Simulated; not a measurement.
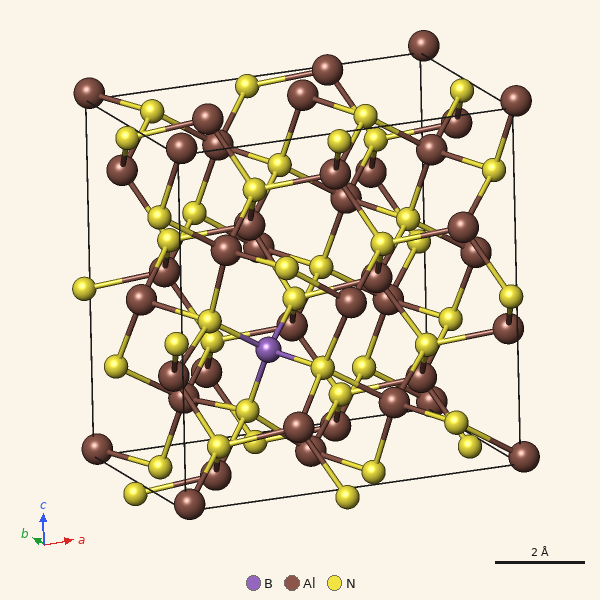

This ball-and-stick model is shown slightly off an axis. The wireframe shows the supercell. The host is AlN, in a cell of 48 sites, and the cell is neutral.

> What imperfection does the supercell contain?

Boron on an aluminium site (a substitutional impurity). It is bonded to four N in a tetrahedral arrangement at about 1.7 Å.

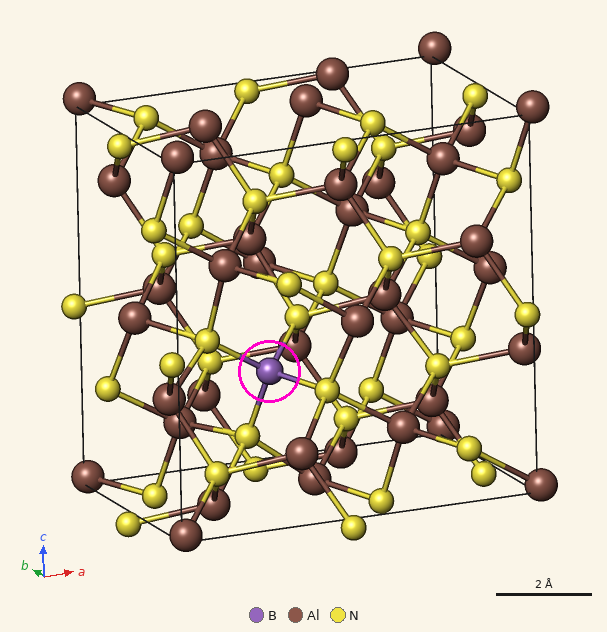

The same cell with a ring at the defect's site.

The atoms were relaxed in the host's cell with DFT PBE, scalar-relativistic, plane waves, PAW.

A run of the PBE relaxation behind this (48 atoms in its input) needed 48 s of wall time on 4 threads of Arm Neoverse V2, with a peak memory of 1 GiB. The machine was shared, so the time is rough. The program was a development build.
